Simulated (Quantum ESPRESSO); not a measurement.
System: Ge, space group P4_32_12, 12 atoms in the cell.

```
Ge
1.0
     5.93000    0.00000    0.00000
     0.00000    5.93000    0.00000
     0.00000    0.00000    6.98000
Ge
12
Direct
  0.37500 0.16670 0.75000
  0.33330 0.87500 0.50000
  0.62500 0.83330 0.25000
  0.66670 0.12500 0.00000
  0.87500 0.33330 0.50000
  0.83330 0.62500 0.75000
  0.12500 0.66670 0.00000
  0.16670 0.37500 0.25000
  0.57500 0.42500 0.25000
  0.92500 0.92500 0.50000
  0.42500 0.57500 0.75000
  0.07500 0.07500 0.00000
```

Quantum ESPRESSO 7.5; PBE, SSSP 1.3 efficiency PBE, no spin polarisation, no spin-orbit coupling, 5×5×4 k mesh, 748 eV cutoff, Fermi-Dirac smearing of 0.05 eV.

Predict the main features of the band structure and density of states. The path is Γ–X–M–Γ–Z–R–A–Z|X–R|M–A.

The material is gapped. The gap along this path is 0.55 eV and direct: both edges lie between M and Γ. At M the top valence band lies only 0.03 eV lower. The top valence band spans 1.1 eV and the lowest conduction band 1.4 eV. The direct gaps are 1.46 eV at X, 1.22 eV at M and 2.31 eV at A.

Spin-orbit coupling is left out, which matters for Ge. LDA, GGA and most meta-GGA functionals understate gaps. The cell is at 4 GPa in this functional. This isn't the form of Ge at room conditions, which is diamond.

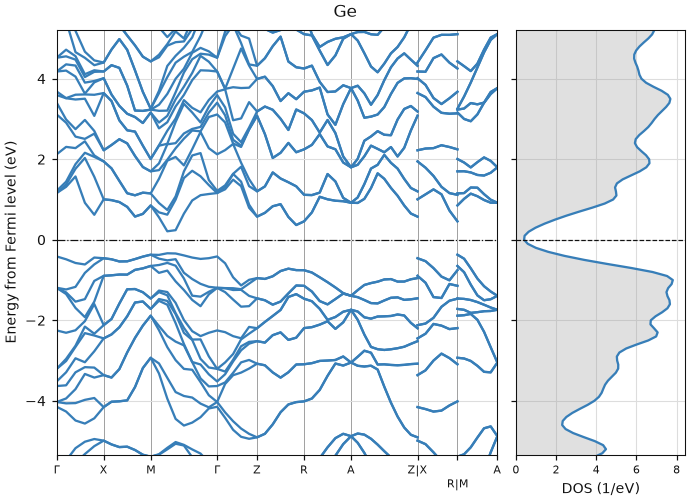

Band structure and density of states. Energies are counted from the Fermi level. The DOS curve is built from the levels of the k mesh with Gaussians 0.55 eV wide, which also blur the band edges; ripples of that width can come from the mesh.

Run time: the PBE band structure behind this (12 atoms in its input) needed 23 min of wall time on 2 MPI ranks of AMD EPYC 7R43 (Zen 3). The host was shared with other jobs.
